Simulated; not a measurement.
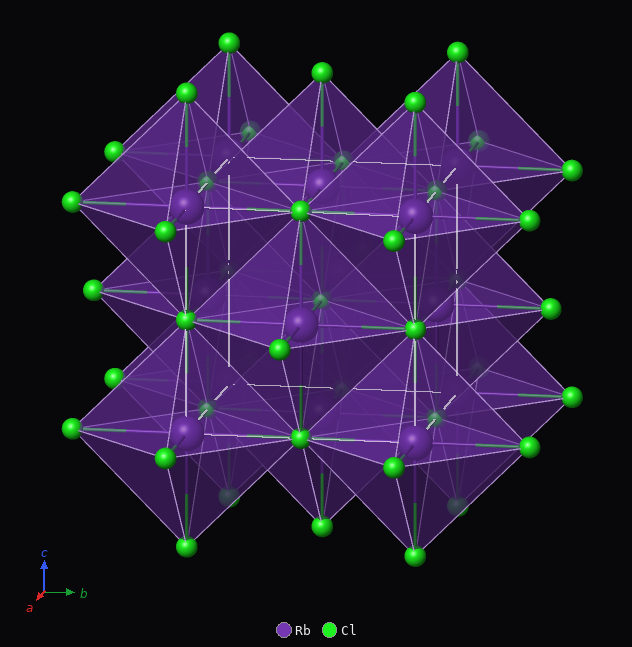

Polyhedral drawing of the structure, looking slightly off an axis. Lines trace the edges of the conventional unit cell. Some atoms of the next cells are drawn as well.

RbCl, space group Fm-3m (No. 225), a = 6.69 Å, b = 6.69 Å, c = 6.69 Å, α = 90.00°, β = 90.00°, γ = 90.00°.

All computed values are from DFT PBE, scalar-relativistic, plane waves, PAW. Settings: a plane-wave cutoff of 420 eV, k-points about 0.27 Å⁻¹ apart, Gaussian smearing of 0.02 eV, no spin polarisation.

### How large a gap does the method give, if there is one?

An insulator at this level, with a gap of 4.85 eV.

### Would the cell expand or shrink if it could?

The computed pressure is 0.1 GPa, close to zero.

Origin of the cell: a measured structure from the Crystallography Open Database, with elements exchanged, so it need not be a known form of the compound. Earlier steps of the study may have refined or changed the cell and positions. An electronic-structure calculation with the program was run on it.

Cost: the run behind this (2 atoms in its input, 2 SCF iterations) needed 1.1 s of wall time on one thread of Intel Xeon 6975P-C (Granite Rapids), with a peak memory of 0.32 GiB. The host was shared with other jobs. The program was a development build.
